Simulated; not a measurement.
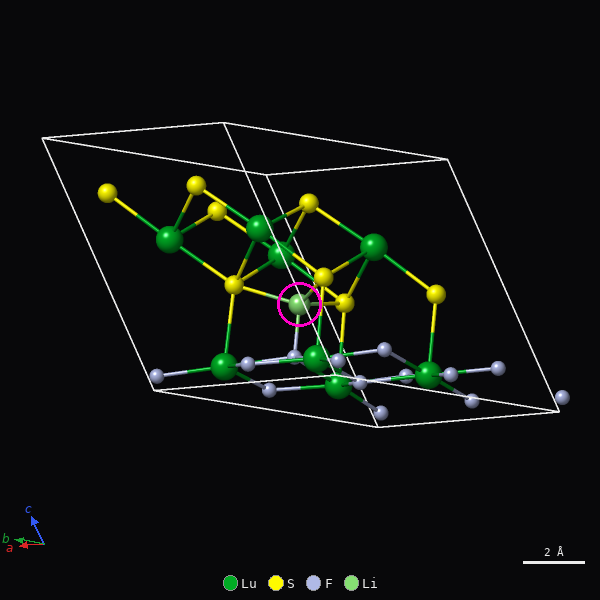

The figure gives a ball-and-stick picture of the atoms, viewed from a general direction. The supercell is outlined; an atom on or near a face, edge or corner is repeated at each equivalent position. The host is LuSF, in a cell of 24 sites, and the cell carries a charge of +1. A ring marks the defect's site.

What imperfection does the supercell contain?

An interstitial lithium atom. It is bonded to three S and one F in a distorted tetrahedral arrangement (about 2.3 Å to S, 1.8 Å to F).

The atoms were relaxed in the host's cell with DFT PBE, scalar-relativistic, plane waves, PAW.

Run time: the PBE relaxation behind this (25 atoms in its input) took 41 s of wall time on 8 threads of Arm Neoverse V2, with a peak memory of 2.9 GiB. The machine was shared, so the time is rough. The program was a development build.
